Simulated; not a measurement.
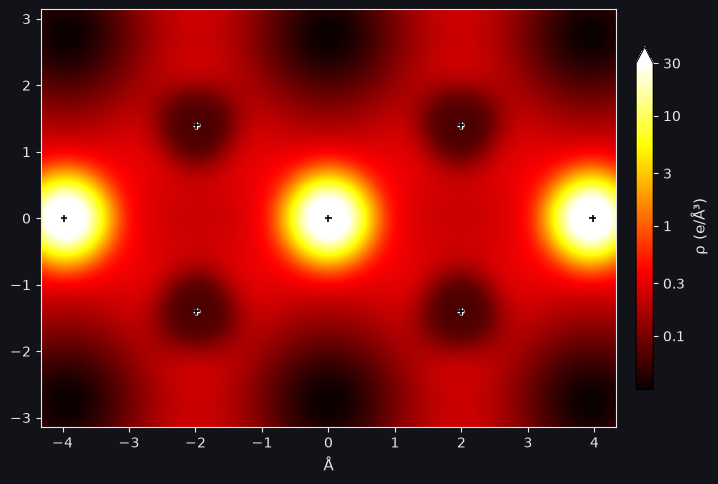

The valence charge density (pseudo) on a plane through atoms (crosses mark nuclei in the plane).

The calculation used Kohn-Sham DFT of a periodic cell, PBE, built-in PAW.

Candidates:
A. AsP, a = 3.69 Å, b = 3.69 Å, c = 9.98 Å, α = 90.00°, β = 90.00°, γ = 120.00°. Space group R3m; a cell that goes back to a database of computed crystals (as listed there, or changed since), not necessarily the ambient phase.
B. Al$_{2}$Cu, a = 3.98 Å, b = 3.98 Å, c = 5.59 Å, α = 90.00°, β = 90.00°, γ = 90.00°. Space group I4/mmm; a cell that goes back to a database of computed crystals (as listed there, or changed since), not necessarily the ambient phase; computed pressure about 11 GPa in this cell.
C. MgAlB$_{4}$, a = 3.09 Å, b = 3.09 Å, c = 6.85 Å, α = 90.00°, β = 90.00°, γ = 120.00°. Space group P6/mmm; a cell that goes back to a database of computed crystals (as listed there, or changed since), not necessarily the ambient phase; computed pressure about −7 GPa in this cell.

> Which candidate gave the map?

Candidate B: Al$_{2}$Cu on the (100) plane of the conventional cell, which holds Cu and Al. Al–Cu (2.43 Å): the density is about 0.35 e/Å³ at the midpoint.

Timing: 3 timed runs behind this (PBE single point; inputs of 2 to 6 atoms) took 1.7 to 3.8 s of wall time each, on 2 threads of Arm Neoverse V1 or Arm Neoverse V2. Launch command: `dft run input.yaml --threads 2 --pin off --max-ram 5120MiB --backend cpu --events-out ev --progress --plain --runs-dir out`. The hosts were shared, so the times are rough. The program was a development build.
